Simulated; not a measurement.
## Geometry relaxation, with input and output: Ca8F17 (part 1 of 5)

System: Ca8F17 (slab, 25 atoms in the cell).
Method: DFT LDA, scalar-relativistic, plane waves, PAW, PAW set soft_1, spin-polarised.

The structure derives from a Materials Project entry. The run did not end well. The input holds or restrains some coordinates. It belongs to a series of runs on one base structure; here: start relaxed.

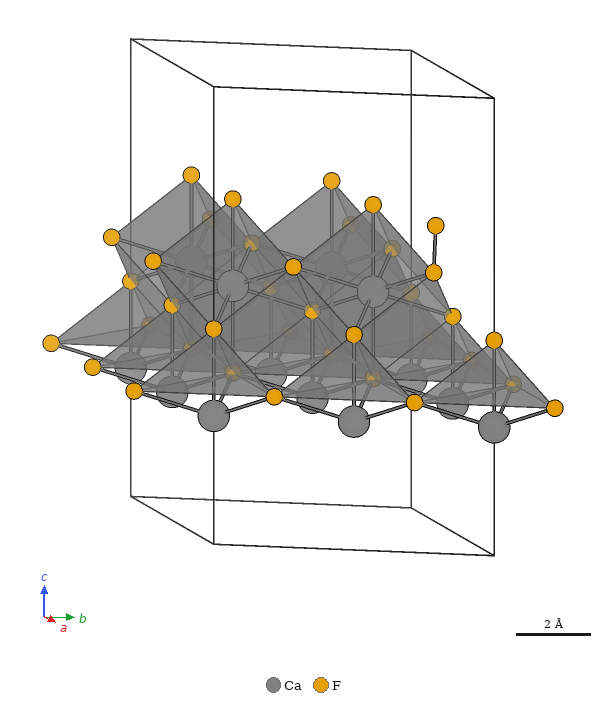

Figure 1. The input geometry (polyhedral view of the cell of the calculation, with the vacuum cut short, seen slightly off an axis; polyhedra are completed across the faces of the cell). An atom can appear more than once, as a periodic image.

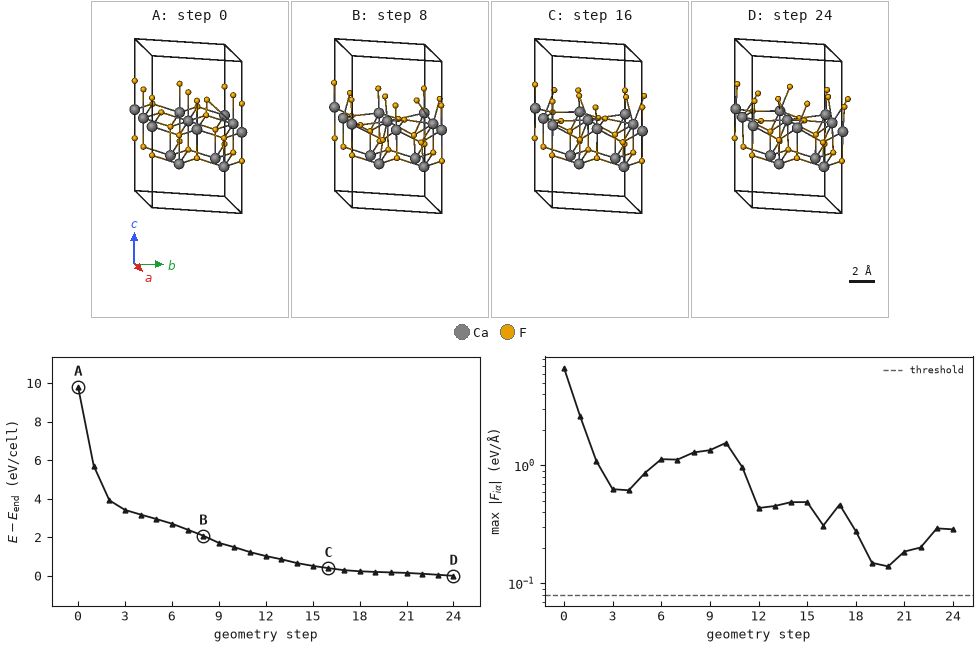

Figure 2. Frames of the restrained relaxation (ball-and-stick view of the cell of the calculation, with the vacuum cut short (origin shifted), seen slightly off an axis) above the curves, on which the letters mark them (the first geometry is step 0 here and step 1 in the log).

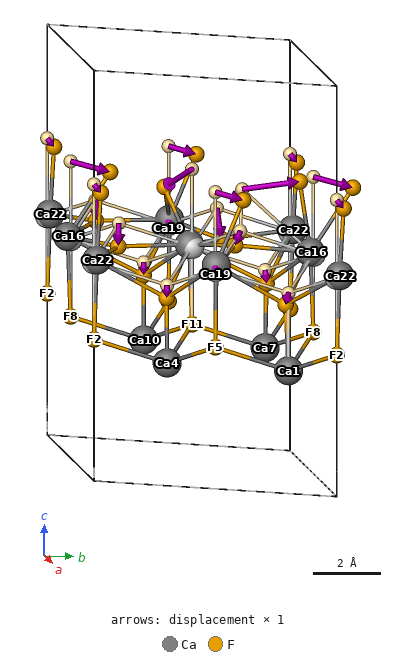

Figure 3. Start (faint) and end (solid) with the displacements as pink arrows, at true length (ball-and-stick view of the cell of the calculation, with the vacuum cut short (origin shifted), seen slightly off an axis). The relaxation stopped without meeting its thresholds, so the last structure isn't shown to be converged. After 24 geometry steps the energy has fallen by 9.814 eV per cell of the calculation. Largest force component left free by the constraints: 6.7 eV/Å at the start, 0.29 eV/Å at the end. The atom that moves furthest is F18 (2.09 Å). By element the largest moves are F 2.09 Å, Ca 0.18 Å. The lattice vectors keep their values. Among the contacts that change: F18–Ca19 4.574 → 2.461 Å, F14–F25 1.284 → 2.754 Å, Ca16–F25 3.018 → 2.220 Å, F6–Ca22 2.389 → 2.786 Å. New near contacts form: Ca16–F25 (3.02 → 2.22 Å), F18–Ca19 (4.57 → 2.46 Å). Near contacts open: F14–F25 (1.28 → 2.75 Å). Among the angles that change: Ca13–F14–Ca19 109.5° → 126.2°, Ca7–F12–Ca16 109.5° → 124.6°, Ca19–F6–Ca22 109.5° → 94.5°. (Atoms are counted from 1 in the order of the input.)

These pictures come from the run below.

Input file
```yaml
crystal:
  lattice:
    - [7.800875, 0.0, 0.0]
    - [3.900438, 6.755756, 0.0]
    - [0.0, 0.0, 16.573215]
  atoms:
    - { symbol: Ca, position: [0.0, 0.0, 0.0603383] }
    - { symbol: F, position: [0.1666667, 0.1666667, 0.1083781] }
    - { symbol: F, position: [0.0, 0.5, 0.2044577] }
    - { symbol: Ca, position: [0.0, 0.5, 0.0603383] }
    - { symbol: F, position: [0.1666667, 0.6666667, 0.1083781] }
    - { symbol: F, position: [1.0, 0.0, 0.2044577] }
    - { symbol: Ca, position: [0.5, 0.0, 0.0603383] }
    - { symbol: F, position: [0.6666667, 0.1666667, 0.1083781] }
    - { symbol: F, position: [0.5, 0.5, 0.2044577] }
    - { symbol: Ca, position: [0.5, 0.5, 0.0603383] }
    - { symbol: F, position: [0.6666667, 0.6666667, 0.1083781] }
    - { symbol: F, position: [0.5, 0.0, 0.2044577] }
    - { symbol: Ca, position: [0.6666667, 0.6666667, 0.2524974] }
    - { symbol: F, position: [0.8333333, 0.8333333, 0.3005372] }
    - { symbol: F, position: [0.6666667, 0.1666667, 0.3966168] }
    - { symbol: Ca, position: [0.6666667, 0.1666667, 0.2524974] }
    - { symbol: F, position: [0.8333333, 0.3333333, 0.3005372] }
    - { symbol: F, position: [0.6666667, 0.6666667, 0.3966168] }
    - { symbol: Ca, position: [0.1666667, 0.6666667, 0.2524974] }
    - { symbol: F, position: [0.3333333, 0.8333333, 0.3005372] }
    - { symbol: F, position: [0.1666667, 0.1666667, 0.3966168] }
    - { symbol: Ca, position: [0.1666667, 0.1666667, 0.2524974] }
    - { symbol: F, position: [0.3333333, 0.3333333, 0.3005372] }
    - { symbol: F, position: [0.1666667, 0.6666667, 0.3966168] }
    - { symbol: F, position: [0.8258101, 0.8428288, 0.3779119], spin: 1.0 }
magnetization:
  spin_polarized: true
basis:
  ecutwfc: 420.0
kpoints:
  mp_grid: { grid: [1, 1, 1] }
hamiltonian:
  xc: lda
  pseudopotentials: { kind: paw, paw: { folder: soft_1 } }
scf:
  occupations: { method: fermi_dirac, width: 0.02 }
  lower_state_search: "off"
relax:
  f_tol: 0.08
  max_steps: 25
  adjacent_minimum: "off"
  constraints: [{ sites: [0, 1, 3, 4, 6, 7, 9, 10] }]
output:
  write_density: true
  write_potential: true
  elf: true
  volumetric_format: npy
```

Run as:
```bash
dft run input.yaml --threads 2 --pin off --max-ram 5120MiB --backend cpu --events-out ev --progress --plain --runs-dir out
```

Output
```
Warning: [file] the record states the generating functional pbe (its physics header spells it `PBE`), which answers neither for hamiltonian.xc's functional nor for the lda family's — results may be inconsistent (PPs are generated against a specific XC)
Warning: [file] the record states the generating functional pbe (its physics header spells it `PBE`), which answers neither for hamiltonian.xc's functional nor for the lda family's — results may be inconsistent (PPs are generated against a specific XC)
Engine: dft, aarch64-unknown-linux-gnu
Pseudopotentials: kind: paw
Pseudopotential: Ca, paw, valence charge 10, recommended cutoff 420 eV (normal), [file]
Pseudopotential: F, paw, valence charge 7, recommended cutoff 420 eV (normal), [file]
Functional definition: SPW92
  exchange = slater_x
  correlation = pw_c
Crystal: 25 atoms, lattice volume = 873.422 Å³
Basis set: ecut = 420 eV, 17017 PW (Γ)
Bands: 125, of which v1, the nominal top of the filled ones, is band 100 counted from 1 (99 counted from 0)
Symmetry: 1 space group operations
Space group: P1 (ITA 1), of the structure as read, at distance tolerance 9.6e-5 Å
Magnetic group: BNS 1.1 (UNI 1), of the structure as read, at distance tolerance 9.6e-5 Å
k-points: 1
Non-local potential: Ca, projectors of the file, l = 0: 3, l = 1: 2, l = 2: 2
Non-local potential: F, projectors of the file, l = 0: 2, l = 1: 2, l = 2: 1
PAW form: soft (Blöchl's): semilocal exchange-correlation on the pseudo side does not see the compensation charge
PAW frozen core: Ca, regenerated for the run's functional, and the local potential with it (the file was generated under x = pbe(κ = 0.804, μ = 0.2195149727645171), c = pbe(β = 0.06672455060314922))
PAW frozen core: F, regenerated for the run's functional, and the local potential with it (the file was generated under x = pbe(κ = 0.804, μ = 0.2195149727645171), c = pbe(β = 0.06672455060314922))
PAW one-centre angular grid: Ca, 110 points (default); XC on 64 Gauss nodes
PAW one-centre angular grid: F, 110 points (default); XC on 64 Gauss nodes
Initial density: superposition of atomic densities (neutral atoms: chi_scale 0, normalization atom)
Starting moments: Σ|m| = 1 μB on 1 of 25 sites
Initial wavefunctions: pseudopotential atomic-orbital guess
Functional: x = slater, c = lda
SCF iter   1: F=—  HF=-27716.673333 eV  |F-HF|=—  |Δ(HF+E_count)|=         —  Δρ=3.91e-2 (↑3.91e-2 ↓3.79e-2)  dr2=9.21e1  dr2_m=1.10e0  M=0.073 μB ∫|m|=0.258 μB  β_m=0.30  ethr=3.10e-3  ⟨swp⟩=12.0  Hψ=1393  notcnv=0  defer=14
preconditioner: auto → LDOS  [metal: Δε(μ)=0.006 eV  Ē_g=10.912 eV  σ=0.020 eV  W_gap=0.07  n_scr=148 (ndim 8)  ℏωp=12.6 eV  f_vac=0.488  D(μ)=24.87/eV (n_scr^D=172)]
spin=Collinear: LDOS preconditioning applied to the charge; magnetization (m = ρ↑ − ρ↓) channel mixes plain (no charge-response kernel on spin).
SCF iter   2: F=—  HF=-27699.707498 eV  |F-HF|=—  |Δ(HF+E_count)|=    1.70e1  Δρ=1.98e-2 (↑1.98e-2 ↓1.98e-2)  dr2=4.63e1  dr2_m=5.93e-1  M=0.094 μB ∫|m|=0.220 μB  β_m=0.30  ethr=3.10e-3  ⟨swp⟩=3.0  Hψ=518  notcnv=0  defer=34
SCF iter   3: F=—  HF=-27706.950018 eV  |F-HF|=—  |Δ(HF+E_count)|=    7.24e0  Δρ=9.81e-2 (↑9.71e-2 ↓9.81e-2)  dr2=1.01e3  dr2_m=1.76e-1  M=0.410 μB ∫|m|=0.526 μB  β_m=0.30  ethr=3.10e-3  ⟨swp⟩=3.0  Hψ=501  notcnv=0  defer=32
SCF iter   4: F=—  HF=-27697.263801 eV  |F-HF|=—  |Δ(HF+E_count)|=    9.69e0  Δρ=1.57e-2 (↑1.57e-2 ↓1.46e-2)  dr2=4.03e1  dr2_m=2.32e-1  M=0.087 μB ∫|m|=0.173 μB  β_m=0.30  ethr=3.10e-3  ⟨swp⟩=3.0  Hψ=451  notcnv=0  defer=24
SCF iter   5: F=—  HF=-27696.652572 eV  |F-HF|=—  |Δ(HF+E_count)|=   6.11e-1  Δρ=1.88e-2 (↑1.88e-2 ↓1.80e-2)  dr2=4.01e1  dr2_m=1.24e-1  M=0.132 μB ∫|m|=0.198 μB  β_m=0.30  ethr=3.10e-3  ⟨swp⟩=2.5  Hψ=397  notcnv=0  defer=34
SCF iter   6: F=—  HF=-27696.821927 eV  |F-HF|=—  |Δ(HF+E_count)|=   1.69e-1  Δρ=1.89e-2 (↑1.89e-2 ↓1.85e-2)  dr2=4.05e1  dr2_m=6.70e-2  M=0.225 μB ∫|m|=0.277 μB  β_m=0.30  ethr=3.10e-3  ⟨swp⟩=2.5  Hψ=309  notcnv=0  defer=34
SCF iter   7: F=—  HF=-27695.534467 eV  |F-HF|=—  |Δ(HF+E_count)|=    1.29e0  Δρ=1.70e-2 (↑1.70e-2 ↓1.69e-2)  dr2=3.72e1  dr2_m=3.76e-2  M=0.393 μB ∫|m|=0.431 μB  β_m=0.30  ethr=3.10e-3  ⟨swp⟩=2.0  Hψ=232  notcnv=0  defer=34
SCF iter   8: F=—  HF=-27694.670118 eV  |F-HF|=—  |Δ(HF+E_count)|=   8.64e-1  Δρ=1.68e-2 (↑1.68e-2 ↓1.67e-2)  dr2=3.54e1  dr2_m=2.33e-2  M=0.637 μB ∫|m|=0.667 μB  β_m=0.30  ethr=3.10e-3  ⟨swp⟩=1.0  Hψ=288  notcnv=0  defer=34
Mixer restart at iter 8: flushing history
spin-set hold released at iteration 8 (site moments contracting): the magnetisation degrees of freedom join the quasi-Newton model from the next iteration; the mixer history was flushed
SCF iter   9: F=—  HF=-27694.458660 eV  |F-HF|=—  |Δ(HF+E_count)|=   2.11e-1  Δρ=5.37e-2 (↑5.27e-2 ↓5.37e-2)  dr2=2.37e2  dr2_m=2.02e-2  M=0.148 μB ∫|m|=0.237 μB  β_m=0.18  ethr=3.10e-3  ⟨swp⟩=3.0  Hψ=358  notcnv=0  defer=34  recentre
SCF iter  10: F=—  HF=-27692.587306 eV  |F-HF|=—  |Δ(HF+E_count)|=    1.87e0  Δρ=1.39e-2 (↑1.25e-2 ↓1.39e-2)  dr2=1.47e1  dr2_m=7.97e-2  M=0.397 μB ∫|m|=0.422 μB  β_m=0.28  ethr=3.10e-3  ⟨swp⟩=5.0  Hψ=371  notcnv=0  defer=23
SCF iter  11: F=—  HF=-27691.688925 eV  |F-HF|=—  |Δ(HF+E_count)|=   8.98e-1  Δρ=1.66e-2 (↑1.19e-2 ↓1.66e-2)  dr2=1.12e1  dr2_m=6.88e-1  M=0.920 μB ∫|m|=0.953 μB  β_m=0.13  ethr=3.10e-3  ⟨swp⟩=2.0  Hψ=300  notcnv=0  defer=34
SCF iter  12: F=—  HF=-27691.513338 eV  |F-HF|=—  |Δ(HF+E_count)|=   1.76e-1  Δρ=2.02e-2 (↑1.10e-2 ↓2.02e-2)  dr2=1.15e1  dr2_m=7.94e-1  M=1.000 μB ∫|m|=1.046 μB  β_m=0.16  ethr=3.10e-3  ⟨swp⟩=1.0  Hψ=216  notcnv=0  defer=34
SCF iter  13: F=—  HF=-27691.090579 eV  |F-HF|=—  |Δ(HF+E_count)|=   4.23e-1  Δρ=1.79e-2 (↑1.00e-2 ↓1.79e-2)  dr2=1.05e1  dr2_m=4.72e-1  M=1.000 μB ∫|m|=1.057 μB  β_m=0.67  ethr=3.10e-3  ⟨swp⟩=1.0  Hψ=288  notcnv=0  defer=34
SCF iter  14: F=—  HF=-27696.545661 eV  |F-HF|=—  |Δ(HF+E_count)|=    5.46e0  Δρ=6.25e-2 (↑5.24e-2 ↓6.25e-2)  dr2=3.29e2  dr2_m=1.87e0  M=3.002 μB ∫|m|=3.052 μB  β_m=0.56  ethr=3.10e-3  ⟨swp⟩=2.0  Hψ=532  notcnv=0  defer=36  recentre
SCF iter  15: F=—  HF=-27694.063908 eV  |F-HF|=—  |Δ(HF+E_count)|=    2.48e0  Δρ=5.17e-2 (↑3.47e-2 ↓5.17e-2)  dr2=2.03e2  dr2_m=1.80e0  M=2.347 μB ∫|m|=2.475 μB  β_m=0.62  ethr=3.10e-3  ⟨swp⟩=2.0  Hψ=298  notcnv=0  defer=26
SCF iter  16: F=—  HF=-27690.671396 eV  |F-HF|=—  |Δ(HF+E_count)|=    3.39e0  Δρ=1.60e-2 (↑1.03e-2 ↓1.60e-2)  dr2=8.47e0  dr2_m=2.88e-1  M=1.644 μB ∫|m|=1.688 μB  β_m=0.25  ethr=3.10e-3  ⟨swp⟩=2.0  Hψ=231  notcnv=0  defer=26
SCF iter  17: F=—  HF=-27691.111222 eV  |F-HF|=—  |Δ(HF+E_count)|=   4.40e-1  Δρ=1.39e-2 (↑1.39e-2 ↓1.38e-2)  dr2=1.12e1  dr2_m=1.31e-2  M=1.139 μB ∫|m|=1.235 μB  β_m=0.55  ethr=3.10e-3  ⟨swp⟩=1.5  Hψ=289  notcnv=0  defer=26
SCF iter  18: F=—  HF=-27691.493216 eV  |F-HF|=—  |Δ(HF+E_count)|=   3.82e-1  Δρ=5.47e-2 (↑4.39e-2 ↓5.47e-2)  dr2=2.16e2  dr2_m=2.11e0  M=2.861 μB ∫|m|=3.025 μB  β_m=0.42  ethr=3.10e-3  ⟨swp⟩=2.0  Hψ=233  notcnv=0  defer=26  recentre
SCF iter  19: F=—  HF=-27690.869338 eV  |F-HF|=—  |Δ(HF+E_count)|=   6.24e-1  Δρ=1.27e-2 (↑1.27e-2 ↓1.05e-2)  dr2=8.69e0  dr2_m=1.66e-1  M=1.000 μB ∫|m|=1.129 μB  β_m=0.40  ethr=3.10e-3  ⟨swp⟩=2.0  Hψ=301  notcnv=0  defer=26
SCF iter  20: F=—  HF=-27691.943825 eV  |F-HF|=—  |Δ(HF+E_count)|=    1.07e0  Δρ=5.52e-2 (↑4.00e-2 ↓5.52e-2)  dr2=2.15e2  dr2_m=1.06e0  M=1.423 μB ∫|m|=1.718 μB  β_m=0.22  ethr=3.10e-3  ⟨swp⟩=2.0  Hψ=281  notcnv=0  defer=26  recentre
SCF iter  21: F=—  HF=-27690.656521 eV  |F-HF|=—  |Δ(HF+E_count)|=    1.29e0  Δρ=1.17e-2 (↑9.94e-3 ↓1.17e-2)  dr2=3.33e0  dr2_m=2.73e-1  M=2.290 μB ∫|m|=2.350 μB  β_m=0.23  ethr=3.10e-3  ⟨swp⟩=1.5  Hψ=289  notcnv=0  defer=26
SCF iter  22: F=—  HF=-27690.903998 eV  |F-HF|=—  |Δ(HF+E_count)|=   2.47e-1  Δρ=2.84e-2 (↑8.16e-3 ↓2.84e-2)  dr2=6.64e0  dr2_m=1.48e0  M=2.620 μB ∫|m|=2.753 μB  β_m=0.39  ethr=1.67e-3  ⟨swp⟩=2.0  Hψ=222  notcnv=0  defer=26  recentre
SCF iter  23: F=—  HF=-27690.752198 eV  |F-HF|=—  |Δ(HF+E_count)|=   1.52e-1  Δρ=2.09e-2 (↑7.62e-3 ↓2.09e-2)  dr2=5.43e0  dr2_m=9.08e-1  M=2.227 μB ∫|m|=2.314 μB  β_m=0.35  ethr=1.67e-3  ⟨swp⟩=1.5  Hψ=289  notcnv=0  defer=26
SCF iter  24: F=—  HF=-27690.964480 eV  |F-HF|=—  |Δ(HF+E_count)|=   2.12e-1  Δρ=3.83e-2 (↑8.71e-3 ↓3.83e-2)  dr2=2.43e1  dr2_m=2.61e0  M=4.944 μB ∫|m|=5.006 μB  β_m=0.22  ethr=1.67e-3  ⟨swp⟩=1.5  Hψ=270  notcnv=0  defer=26  recentre
SCF iter  25: F=—  HF=-27690.818231 eV  |F-HF|=—  |Δ(HF+E_count)|=   1.46e-1  Δρ=2.85e-2 (↑6.97e-3 ↓2.85e-2)  dr2=1.14e1  dr2_m=1.47e0  M=3.163 μB ∫|m|=3.274 μB  β_m=0.85  ethr=1.67e-3  ⟨swp⟩=1.5  Hψ=290  notcnv=0  defer=30
SCF iter  26: F=—  HF=-27691.320332 eV  |F-HF|=—  |Δ(HF+E_count)|=   5.02e-1  Δρ=4.41e-2 (↑1.06e-2 ↓4.41e-2)  dr2=4.44e1  dr2_m=3.44e0  M=6.927 μB ∫|m|=7.082 μB  β_m=0.24  ethr=1.67e-3  ⟨swp⟩=2.5  Hψ=246  notcnv=0  defer=30  recentre
SCF iter  27: F=—  HF=-27691.244799 eV  |F-HF|=—  |Δ(HF+E_count)|=   7.55e-2  Δρ=4.27e-2 (↑8.50e-3 ↓4.27e-2)  dr2=4.06e1  dr2_m=3.71e0  M=6.996 μB ∫|m|=7.139 μB  β_m=0.78  ethr=1.67e-3  ⟨swp⟩=1.5  Hψ=298  notcnv=0  defer=31
SCF iter  28: F=—  HF=-27690.878779 eV  |F-HF|=—  |Δ(HF+E_count)|=   3.66e-1  Δρ=3.61e-2 (↑7.44e-3 ↓3.61e-2)  dr2=1.31e1  dr2_m=2.43e0  M=4.058 μB ∫|m|=4.253 μB  β_m=0.71  ethr=1.67e-3  ⟨swp⟩=2.0  Hψ=289  notcnv=0  defer=31
[...]
Mixer restart at iter 44: flushing history
  greatest PAW one-centre occupation: 0.996 electrons in one spin orbital (limit 2), on the Ca atom at site 9 (counted from 0), in its partial waves of l = 0
relax step   1: F+E_penalty+E_count = -27690.75811677 eV  Δ(F+E_penalty+E_count) = +0.000e0 eV  max|allowed force component| = 6.715e0 eV/Å  Δτ_max = 0.0000 Å  (50 SCF iters, dr2 threshold 1.00e-4 eV, accepted)
Initial density: handed on by an earlier stage of this run
Starting moments: Σ|m| = 1 μB on 1 of 25 sites; this step starts from the density that it was given
Initial wavefunctions: those handed on with the density
preconditioner: auto → Resta (q_TF=auto, 2.132 Å⁻¹)  ε∞=2.5  [insulator: Δε(μ)=0.058 eV  Ē_g=13.596 eV  σ=0.020 eV  W_gap=0.62  n_scr=148 (ndim 8)  ℏωp=16.4 eV  f_vac=0.516  D(μ)=16.91/eV (n_scr^D=98)  ε∞_Penn≈2.5  vacuum switching on, ρ_ref=1.3e-2 e/Å³]
spin=Collinear: Resta preconditioning applied to the charge; magnetization (m = ρ↑ − ρ↓) channel mixes plain (no charge-response kernel on spin).
```

Run time: the LDA relaxation behind this (25 atoms in its input) lasted 12 min of wall time on 2 threads of Arm Neoverse V1, with a peak memory of 0.98 GiB. The host was shared, so the time is rough. The program was a development build.
